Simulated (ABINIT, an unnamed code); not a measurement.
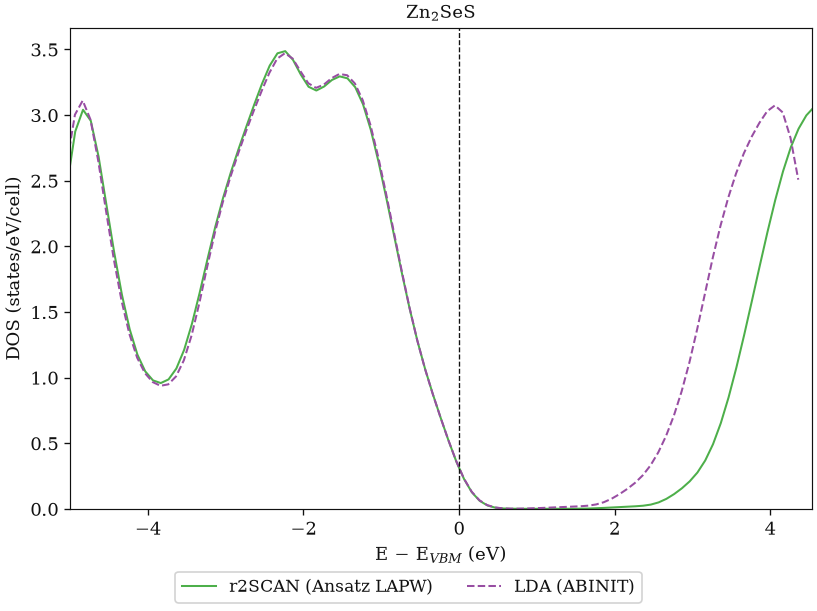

Total densities of states of Zn2SeS, space group R3m, 4 atoms in the primitive cell (a = 3.907 Å, c = 19.151 Å (hexagonal axes)), by two methods on the same cell. The DOS curves are built from the levels of the k mesh with Gaussians 0.55 eV wide, which also blur the band edges; ripples of that width can come from the mesh. Each is counted from its own valence-band top.

Question: What changes from one method to the other?

Answer: r2SCAN (unnamed-code LAPW) gives a gap of 2.05 eV and LDA (ABINIT) gives a gap of 1.24 eV.

Settings. r2SCAN (unnamed-code LAPW): all-electron LAPW, no spin polarisation, no spin-orbit coupling, 8×8×8 k mesh, Fermi-Dirac smearing of 0.05 eV (unnamed code). LDA (ABINIT): JTH PAW LDA v2.0, no spin polarisation, no spin-orbit coupling, 8×8×8 k mesh, 599 eV cutoff, Fermi-Dirac smearing of 0.05 eV (ABINIT 10.8.3 (patched build)).

Gaps are the smallest over all k points computed. The two runs differ in program as well. The cell is at 0 GPa in r2SCAN (unnamed-code LAPW) and −4 GPa in LDA (ABINIT). Spin-orbit coupling is left out, which matters for Se. LDA, GGA and most meta-GGA functionals understate gaps. The cell comes from a database of computed structures, and whether it is the stable form of this composition wasn't checked.

Wall times with 4 atoms in the input: r2SCAN band structure in the unnamed code, 95 s on 2 threads of Arm Neoverse V1. The hosts were shared, and the unnamed code was a development build.
